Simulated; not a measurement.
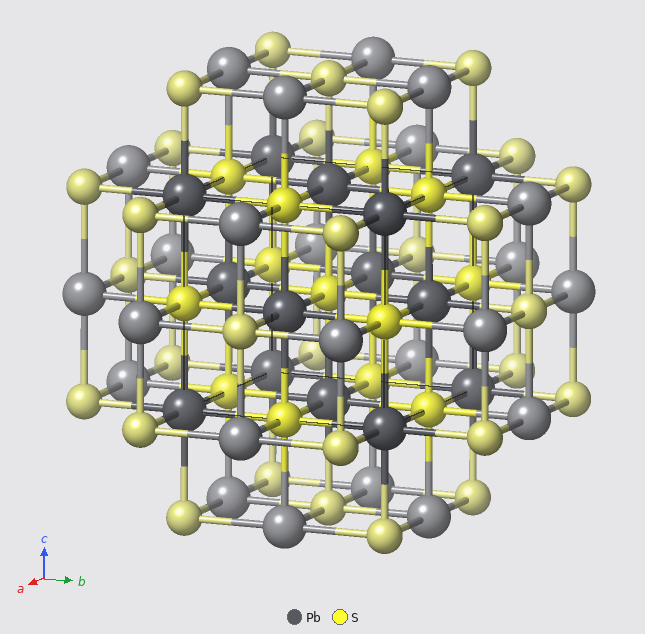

A ball-and-stick rendering, viewed slightly off an axis. Atoms at the boundary of the drawn cell (a repeat of the simulation cell) (the box) are drawn once for each face, edge or corner they touch. Atoms of adjacent cells appear where they bond to atoms in the box, in fainter colours.

PbS, a = 5.948 Å, b = 5.967 Å, c = 5.948 Å, α = 90.25°, β = 90.13°, γ = 89.75°. Strictly the space group is Cm (No. 8, within 0.01 Å). It is a distorted form of a face-centred cubic structure, space group Fm-3m (No. 225) within 0.25 Å: rock salt (NaCl type). Origin of the cell: a structure listed in the Materials Project. The cell was then strained or its atoms displaced on purpose. A calculation with the program used it as input.

This one geometry was computed with an electronic-structure code (DFT, plane waves, PAW) at three levels of theory: PBE, HSE06 and r2SCAN.

**How does the band gap change with the level of theory?**

PBE: a gap of 0.36 eV, indirect; r2SCAN: a gap of 0.61 eV, indirect; HSE06: a gap of 0.79 eV, indirect.

**Collect the results in a table.**

| level | cutoff (eV) | k-mesh of the run's cell | gap (eV) | pressure (GPa) |
| --- | --- | --- | --- | --- |
| PBE | 420 | 8×8×8 | 0.36 | 1.5 |
| HSE06 | 420 | 6×6×6 | 0.79 | 0.4 |
| r2SCAN | 500 | 8×8×8 | 0.61 | 0.6 |

Gaps are taken on the k-mesh, the band path or extra points of each run.

Wall time of the runs with 2 atoms in the input: PBE single point, 3.6 s; r2SCAN single point, 8.9 s; HSE06 single point, 74 s. They ran on 4 threads of Arm Neoverse V1. Launch command: `dft run input.yaml --threads 4 --pin off --max-ram 4608MiB --backend cpu --events-out ev --progress --plain --runs-dir out`. This isn't a like-for-like benchmark. The hosts were shared, so the times are rough. The program was a development build.
